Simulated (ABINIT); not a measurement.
**Run report: SnO₂, effective mass calculation (part 3 of 3)**

Continued. System: SnO₂ (6 atoms in the cell). Method: Kohn-Sham DFT of a periodic cell, PBE, PseudoDojo NC SR PBE v0.4.1 standard, no spin polarisation (ABINIT 10.8.3); cutoff 952.4 eV, 4×4×6 k-mesh, fixed occupations. The structure derives from an entry of the Crystallography Open Database.

Geometry of the input (Å; fractional positions):
```
4.7380  0.0000  0.0000
0.0000  4.7380  0.0000
0.0000  0.0000  3.1865
Sn 0.5000  0.5000  0.5000
Sn 0.0000  0.0000  0.0000
O  0.8071  0.1929  0.5000
O  0.6929  0.6929  0.0000
O  0.1929  0.8071  0.5000
O  0.3071  0.3071  0.0000
```

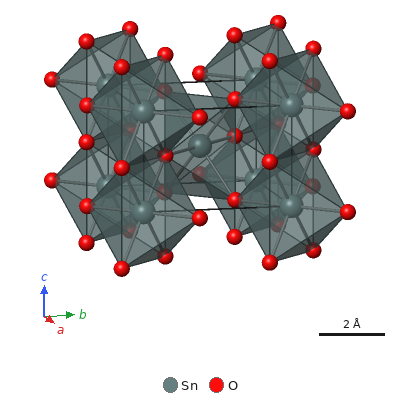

Fig. 1: The input geometry (polyhedral view of the cell of the calculation, seen slightly off an axis; polyhedra are completed across the faces of the cell).

The program's output, continued
```
 Mean square residual over all n,k,spin=   40.785E-22; max=  89.270E-22
 dfpt_looppert : ek2=    1.1323156132E+02
          f-sum rule ratio=    1.4284519474E+00
 Expectation of eigenvalue derivatives (hartree) for nkpt=   1  k points:
  (in case of degenerate eigenvalues, averaged derivative)
 kpt#   1, nband= 32, wtk=  1.00000, kpt=  0.0000  0.0000  0.0000 (reduced coord)
  -0.00000    0.00000   -0.00000   -0.00000   -0.00000   -0.00000   -0.00000   -0.00000
   0.00000    0.00000   -0.00000    0.00000    0.00000    0.00000   -0.00000   -0.00000
  -0.00000    0.00000   -0.00000    0.00000   -0.00000    0.00000    0.00000   -0.00000
  -0.00000    0.00000   -0.00000   -0.00000    0.00000    0.00000    0.00000    0.00000

 2DEtotal=   -0.1194686212E+03 Ha. Also 2DEtotal=   -0.325090679491E+04 eV
    (  non-var. 2DEtotal :   -1.1946862117E+02 Ha)

 CALCULATION OF EFFECTIVE MASSES
 NOTE : Additional infos (eff. mass eigenvalues, eigenvectors and, if degenerate, average mass) are available in stdout.

 K-point ( 0.000, 0.000, 0.000) | band =    26
 Effective mass tensor:
             -1.3056411525             -0.0000000002             -0.0000000001
             -0.0000000002             -1.3056411526              0.0000000000
             -0.0000000001              0.0000000000             -1.7944054105
 Effective mass tensor eigenvalues:
             -1.7944054105             -1.3056411527             -1.3056411523
 Angular average effective mass 1/(<1/m>)=  -1.4360236208
 Angular average effective mass for Frohlich model (<m**0.5>)**2=  -1.4451602094
 Effective masses along directions: (cart. coord. / red. coord. -> eff. mass)
    1:   1.000000  0.000000  0.000000 /   1.000000  0.000000  0.000000 ->  -1.3056411525
    2:   0.000000  1.000000  0.000000 /   0.000000  1.000000  0.000000 ->  -1.3056411526
    3:   0.000000  0.000000  1.000000 /   0.000000  0.000000  1.000000 ->  -1.7944054105
    4:   0.707107  0.707107  0.000000 /   0.707107  0.707107  0.000000 ->  -1.3056411527
    5:   0.577350  0.577350  0.577350 /   0.638575  0.638575  0.429468 ->  -1.4360236210

 K-point ( 0.000, 0.000, 0.000) | band =    27
 Effective mass tensor:
              0.2087007877              0.0000000000             -0.0000000091
              0.0000000000              0.2087007878             -0.0000000036
             -0.0000000091             -0.0000000036              0.1831082028
 Effective mass tensor eigenvalues:
              0.1831082028              0.2087007877              0.2087007878
 Angular average effective mass 1/(<1/m>)=   0.1994104192
 Angular average effective mass for Frohlich model (<m**0.5>)**2=   0.1996431141
 Effective masses along directions: (cart. coord. / red. coord. -> eff. mass)
    1:   1.000000  0.000000  0.000000 /   1.000000  0.000000  0.000000 ->   0.2087007877
    2:   0.000000  1.000000  0.000000 /   0.000000  1.000000  0.000000 ->   0.2087007878
    3:   0.000000  0.000000  1.000000 /   0.000000  0.000000  1.000000 ->   0.1831082028
    4:   0.707107  0.707107  0.000000 /   0.707107  0.707107  0.000000 ->   0.2087007878
    5:   0.577350  0.577350  0.577350 /   0.638575  0.638575  0.429468 ->   0.1994104104

 END OF EFFECTIVE MASSES SECTION

================================================================================

 ---- first-order wavefunction calculations are completed ----

 Total localisation tensor (bohr^2) in cartesian coordinates
  WARNING : still subject to testing - especially symmetries.
      direction              matrix element
   alpha     beta       real part   imaginary part
     1        1       1.6000019177   -0.0000000000
     1        2       0.0000000000    0.0000000000
     1        3       0.0000000000    0.0000000000
     2        1       0.0000000000    0.0000000000
     2        2       1.6000019891   -0.0000000000
     2        3       0.0000000000    0.0000000000
     3        1       0.0000000000    0.0000000000
     3        2       0.0000000000    0.0000000000
     3        3       1.7532017588   -0.0000000000

 respfn : d/dk was computed, but no 2DTE, so no DDB output.

== END DATASET(S) ==============================================================
================================================================================

 -outvars: echo values of variables after computation  --------
            acell      1.8897261259E+00  1.8897261259E+00  1.8897261259E+00 Bohr
           etotal1    -2.2378637626E+02
           etotal3    -1.1946862117E+02
            fcart1    -0.0000000000E+00 -0.0000000000E+00 -0.0000000000E+00
                      -0.0000000000E+00 -0.0000000000E+00 -0.0000000000E+00
                      -3.8774020324E-03  3.8774020324E-03 -0.0000000000E+00
                       3.8774020324E-03  3.8774020324E-03 -0.0000000000E+00
                       3.8774020324E-03 -3.8774020324E-03 -0.0000000000E+00
                      -3.8774020324E-03 -3.8774020324E-03 -0.0000000000E+00
            rprim      4.7380000000E+00  0.0000000000E+00  0.0000000000E+00
                       0.0000000000E+00  4.7380000000E+00  0.0000000000E+00
                       0.0000000000E+00  0.0000000000E+00  3.1865000000E+00
           strten1    -3.2834036437E-04 -3.2834036437E-04 -4.5316357295E-04
                       0.0000000000E+00  0.0000000000E+00  0.0000000000E+00
           xangst      2.3690000000E+00  2.3690000000E+00  1.5932500000E+00
                       0.0000000000E+00  0.0000000000E+00  0.0000000000E+00
                       3.8240398000E+00  9.1396020000E-01  1.5932500000E+00
                       3.2829602000E+00  3.2829602000E+00  0.0000000000E+00
                       9.1396020000E-01  3.8240398000E+00  1.5932500000E+00
                       1.4550398000E+00  1.4550398000E+00  0.0000000000E+00
             xred      5.0000000000E-01  5.0000000000E-01  5.0000000000E-01
                       0.0000000000E+00  0.0000000000E+00  0.0000000000E+00
                       8.0710000000E-01  1.9290000000E-01  5.0000000000E-01
                       6.9290000000E-01  6.9290000000E-01  0.0000000000E+00
                       1.9290000000E-01  8.0710000000E-01  5.0000000000E-01
                       3.0710000000E-01  3.0710000000E-01  0.0000000000E+00
 Calculation completed.
```

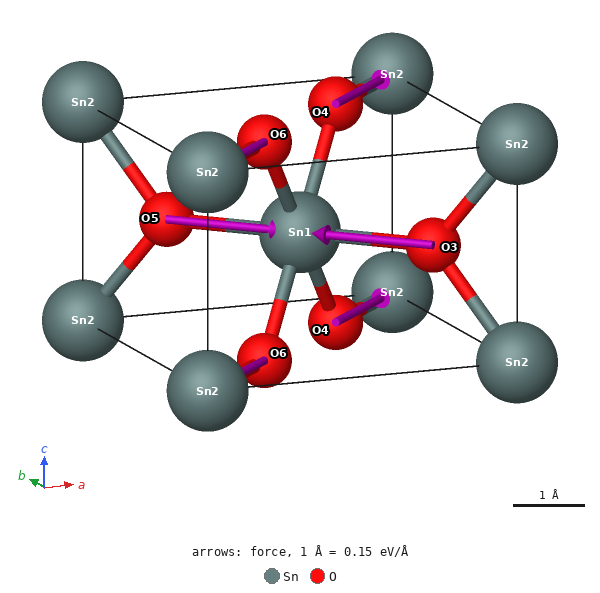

Fig. 2: Forces on the atoms as pink arrows (ball-and-stick view of the cell of the calculation, seen slightly off an axis; atoms are numbered from 1 in the order of the input). The largest act on all 4 O atoms (0.28 eV/Å). The geometry is not a stationary point of this energy.

Command: `abinit run.abi > log 2>&1`.
